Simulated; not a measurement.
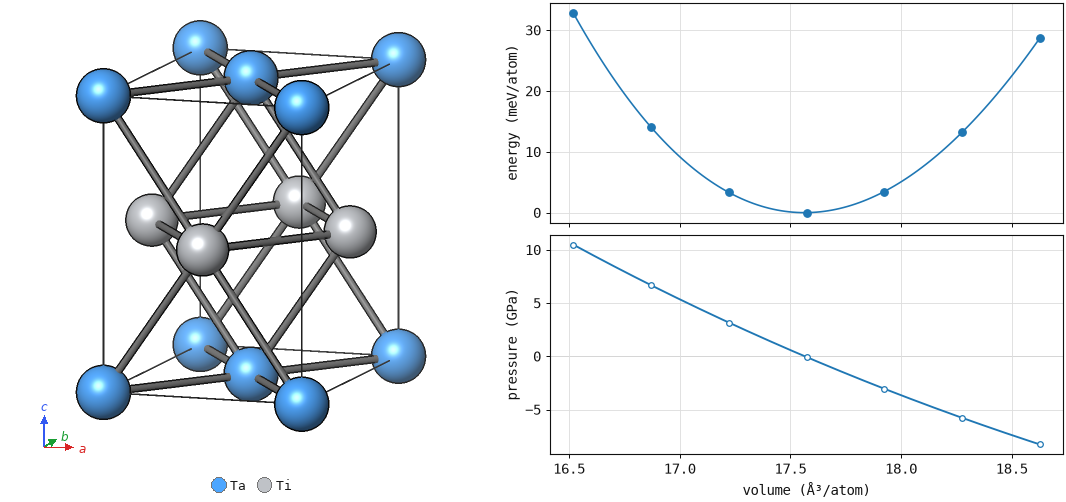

Method: all-electron LAPW DFT, no spin polarisation; energies at scaled volumes of the given cell, shape and fractions fixed, counted from the fit's minimum, third-order Birch-Murnaghan fit. Level: r2SCAN.

| setting | value |
| --- | --- |
| k mesh | 10×10×6 |
| occupations | Fermi–Dirac |
| smearing width | 0.05 eV |
| potentials | all electron LAPW, scalar relativistic |
| program settings | basis error eV/atom 0.001 |

Cell as given: a = 2.819 Å, b = 2.819 Å, c = 4.684 Å, α = 90.00°, β = 90.00°, γ = 109.20°; 2 atoms.

Energy and pressure against volume for TaTi, space group Cmmm (No. 65). The conventional cell is drawn beside the plot.

A third-order Birch–Murnaghan fit gives V0 = 17.56 Å³/atom, B0 = 155 GPa and B′ = 3.2. The energy is 32.85 meV/atom at volume 16.52 Å³/atom and 28.69 meV/atom at 18.63 Å³/atom; the lowest computed point is at volume 17.57 Å³/atom (−0.01 meV/atom), and no other minimum shows. The pressure falls from 10.49 GPa at volume 16.52 Å³/atom to −8.28 GPa at 18.63 Å³/atom, and changes sign near 17.57 Å³/atom.

Keep in mind: the atomic fractions, and in a volume scan the shape, are frozen while scaling, which makes layered, chain and framework solids too stiff.

Cost: the r2SCAN equation of state behind this (2 atoms in its input) took 5.2 min (wall time) on one thread of Arm Neoverse V2. The host was shared with other jobs. The program was a development build.
